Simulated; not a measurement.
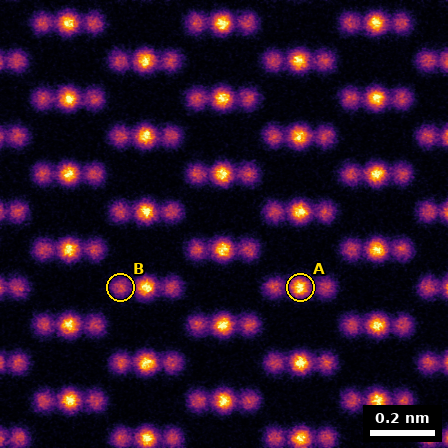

Z-contrast image of Re (P6_3/mmc, No. 194) along [201]. Simulation: incoherent imaging, intensity Z^1.7 per atom, probe width 0.50 Å, thin sample. Shot noise and a slight drift were added. Structure used: coordinates from a relaxation with DFT PBE, scalar-relativistic, plane waves, PAW.

Space group P6_3/mmc (No. 194). a = 2.777 Å, b = 2.777 Å, c = 8.949 Å, α = 90.00°, β = 90.00°, γ = 120.00°
```tsv
atom	site	symmetry	x	y	z
Re	2a	-3m.	0.0000	0.0000	0.0000
Re	2c	-6m2	0.3333	0.6667	0.2500
```

Assign the marked columns.

A: Re (2 Re per 10.53 Å along the beam; the brightest kind). B: Re (1 Re per 10.53 Å along the beam; about 50 % of the brightest peak). Brightness is counted from the darkest point of the image.

Time and hardware: the PBE cell relaxation behind this (4 atoms in its input) took 58 s of wall time on one thread (processor not recorded). The program was a development build.
